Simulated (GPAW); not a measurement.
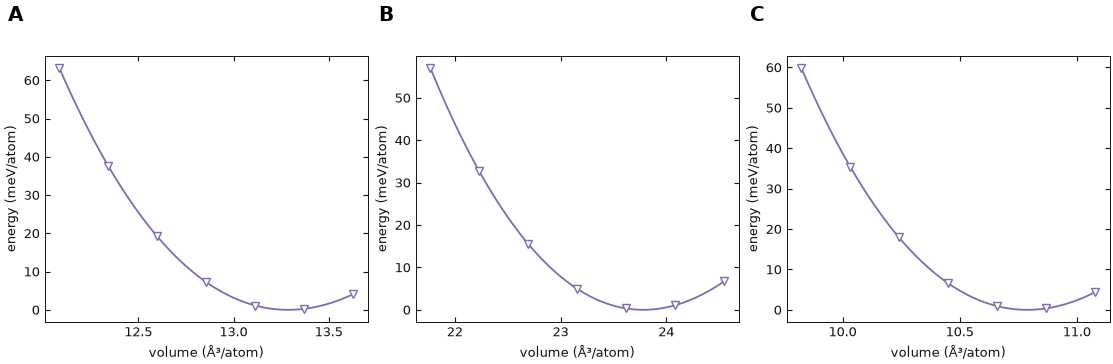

Each panel shows the energy against volume for one of these solids: AlN, P6_3mc (No. 186); BaTiO₃, P4mm (No. 99); HfS₂, P-3m1 (No. 164).

Calculation (GPAW 26.7.0): PAW DFT in plane waves, on a grid or in atomic orbitals, no spin polarisation; energies at scaled volumes of the given cell, shape and fractions fixed, counted from the fit's minimum, third-order Birch-Murnaghan fit. Level: BEEF-vdW.

Question: Which panel belongs to which solid?

Answer: A is BaTiO₃ (energy from 0.26 meV/atom to 63.28 meV/atom, V0 13.29 Å³/atom, B0 157 GPa); B is HfS₂ (energy from 0.32 meV/atom to 57.11 meV/atom, V0 23.78 Å³/atom, B0 92.3 GPa); C is AlN (energy from 0.38 meV/atom to 59.93 meV/atom, V0 10.79 Å³/atom, B0 189 GPa).

For AlN, limits of the calculation: the atomic fractions, and in a volume scan the shape, are frozen while scaling, which makes layered, chain and framework solids too stiff.

For BaTiO₃, limits of the calculation: coarse k mesh; the atomic fractions, and in a volume scan the shape, are frozen while scaling, which makes layered, chain and framework solids too stiff.

For HfS₂, limits of the calculation: the atomic fractions, and in a volume scan the shape, are frozen while scaling, which makes layered, chain and framework solids too stiff.

Time and hardware: 3 timed runs behind this (BEEF-vdW equation of state; inputs of 3 to 5 atoms) needed 2.5 to 4.7 min of wall time each, on one thread of Arm Neoverse V1 or Arm Neoverse V2. The hosts were shared, so the times are rough.
